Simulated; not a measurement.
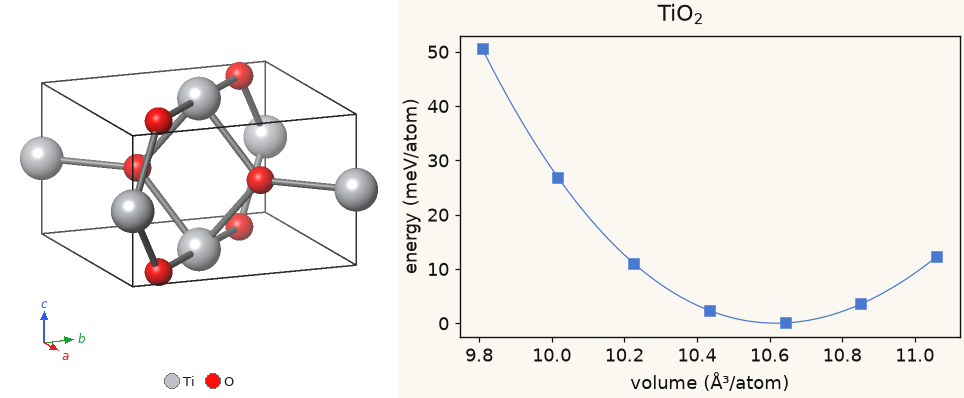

The figure shows the energy against volume for TiO₂, space group P4_2/mnm (No. 136). The conventional cell is drawn beside the plot.

Structure:
```yaml
crystal:
  lattice:
    - [4.59984, 0.00000, 0.00000]
    - [0.00000, 4.59984, 0.00000]
    - [0.00000, 0.00000, 2.95921]
  atoms:
    - { symbol: Ti, position: [0.00000, 0.00000, 0.50000] }
    - { symbol: Ti, position: [0.50000, 0.50000, 0.00000] }
    - { symbol: O, position: [0.30432, 0.30432, 0.50000] }
    - { symbol: O, position: [0.19568, 0.80432, 0.00000] }
    - { symbol: O, position: [0.80432, 0.19568, 0.00000] }
    - { symbol: O, position: [0.69568, 0.69568, 0.50000] }
```

How it was computed, with an electronic-structure code: plane-wave DFT, no spin polarisation; energies at scaled volumes of the given cell, shape and fractions fixed, counted from the fit's minimum, third-order Birch-Murnaghan fit. Level: PBE.

```json
{"setting": "k mesh", "value": "6×6×9"}
{"setting": "occupations", "value": "Fermi–Dirac"}
{"setting": "smearing width", "value": "0.05 eV"}
{"setting": "potentials", "value": "NC"}
{"setting": "wave cutoff", "value": "1240 eV"}
{"setting": "density cutoff", "value": "4960 eV"}
```

From this curve and the settings, what does the calculation give for the pressure at the same points?

The pressure falls from 21.43 GPa at volume 9.81 Å³/atom to −8.55 GPa at 11.06 Å³/atom, and changes sign near 10.62 Å³/atom.

```json
{"volume (Å³/atom)": "9.81", "pressure (GPa)": "21.43"}
{"volume (Å³/atom)": "10.02", "pressure (GPa)": "15.04"}
{"volume (Å³/atom)": "10.23", "pressure (GPa)": "9.29"}
{"volume (Å³/atom)": "10.44", "pressure (GPa)": "4.11"}
{"volume (Å³/atom)": "10.64", "pressure (GPa)": "-0.56"}
{"volume (Å³/atom)": "10.85", "pressure (GPa)": "-4.76"}
{"volume (Å³/atom)": "11.06", "pressure (GPa)": "-8.55"}
```

Keep in mind: shape and atomic fractions are frozen while scaling, which makes layered, chain and framework solids too stiff.

Cost: the PBE equation of state behind this (6 atoms in its input) took 3.1 min of wall time on 2 threads of Arm Neoverse N1. The host was shared, so the time is rough. The program was a development build.
